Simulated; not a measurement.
Al3Cu

```
Al Cu
1.0
     2.80298    0.00000    0.00000
     0.00000    2.80298    0.00000
     0.00000    0.00000    7.67580
Al Cu
3 1
Direct
  0.00000 0.00000 0.50000
  0.50000 0.50000 0.22278
  0.50000 0.50000 0.77722
  0.00000 0.00000 0.00000
```

Space group P4/mmm; a cell that goes back to a database of computed crystals (as listed there, or changed since), not necessarily the ambient phase; computed pressure about −3 GPa in this cell; computed without spin polarisation.

Method: DFT PBEsol, scalar-relativistic, plane waves, PAW.

The density is the valence pseudo-density of a PAW calculation; it isn't the true density close to the nuclei.

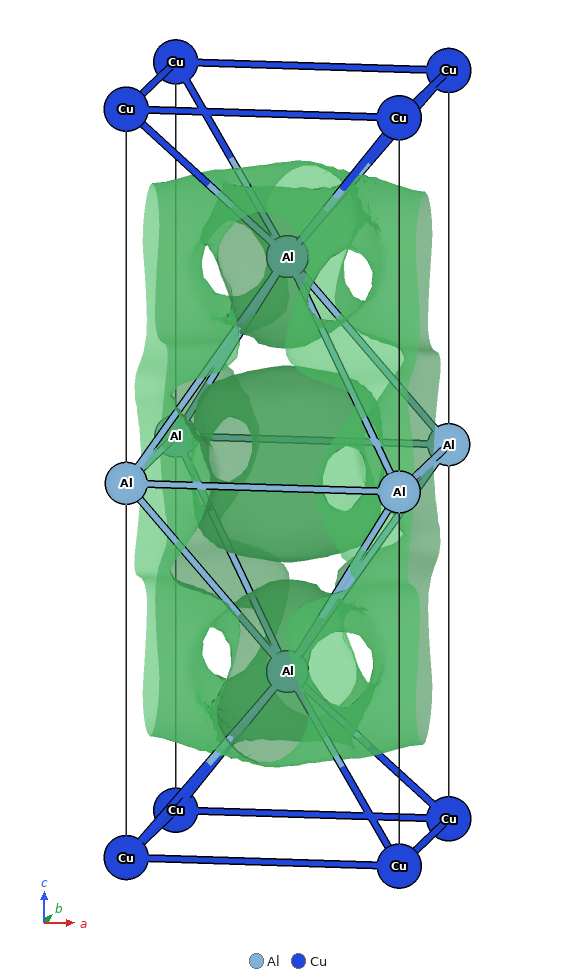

Figure 1. Isosurface of the ELF at 0.55 (green), seen slightly off an axis. Only the valence region is drawn (cores and ρ < 0.01 e/Å³ removed). Sticks mark near contacts.

Where are the electrons localised?

Answer. The surface consists of sheets that run through the cell in two directions, counted in one cell of 4 atoms. Any copies at cell faces, edges or corners count once. Profiles from the grid: Al–Cu (2.62 Å): the ELF is about 0.45 at the midpoint. Al–Al (2.80 Å): the ELF peaks at about 0.70 between the atoms.

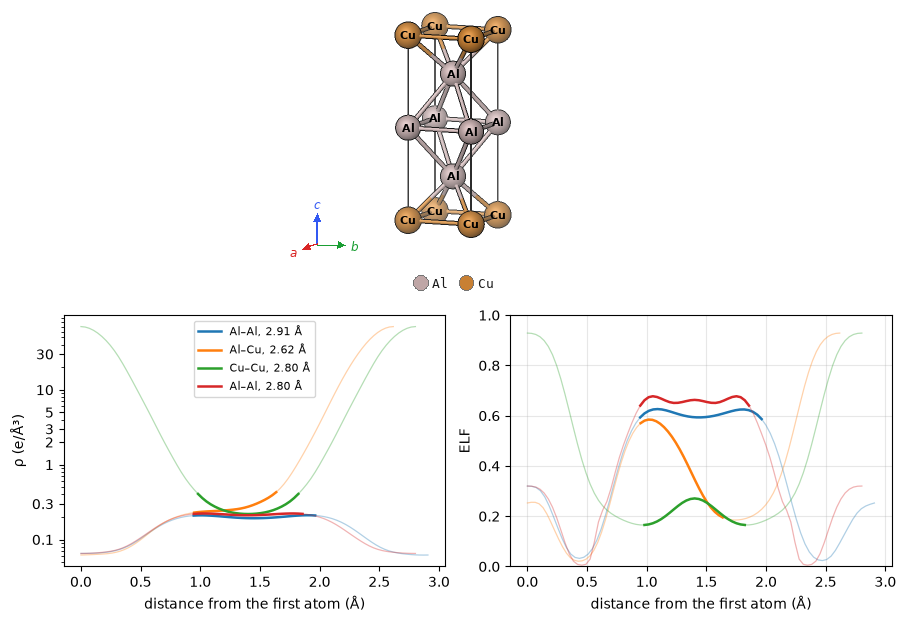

Figure 2. Valence charge density (pseudo) and ELF along straight lines between neighbouring atoms. Thin, pale parts lie inside the atomic spheres. The structure is drawn too.

What can be read from the curves?

Answer. Al–Al (2.91 Å): ρ is about 0.19 e/Å³ halfway; the ELF peaks at about 0.65 between the atoms.
Al–Cu (2.62 Å): ρ at the midpoint is about 0.25 e/Å³; the ELF is about 0.45 at the midpoint.
Cu–Cu (2.80 Å): the density is about 0.22 e/Å³ at the midpoint; the ELF is about 0.25 at the midpoint (no localised pair shows between them).
Al–Al (2.80 Å): ρ is about 0.21 e/Å³ halfway; the ELF peaks at about 0.70 between the atoms.

How much charge does the calculation move between the atoms?

Answer. Electrons move from Al towards Cu. Bader charges: Al +0.02 to +0.54 and Cu −1.11 e.

Does the calculation make it a metal, or give it a gap?

Answer. It is gapless in this calculation (a metal or semimetal).

The PBEsol single point behind this (4 atoms in its input) took 92 s (wall time) on one thread of Intel Xeon Platinum 8259CL (Skylake/Cascade Lake), with a peak memory of 0.68 GiB. Command: `dft run input.yaml --threads 1 --pin off --max-ram 2560MiB --backend cpu --events-out ev --progress --plain --runs-dir out`. The host was shared, and the program was a development build.
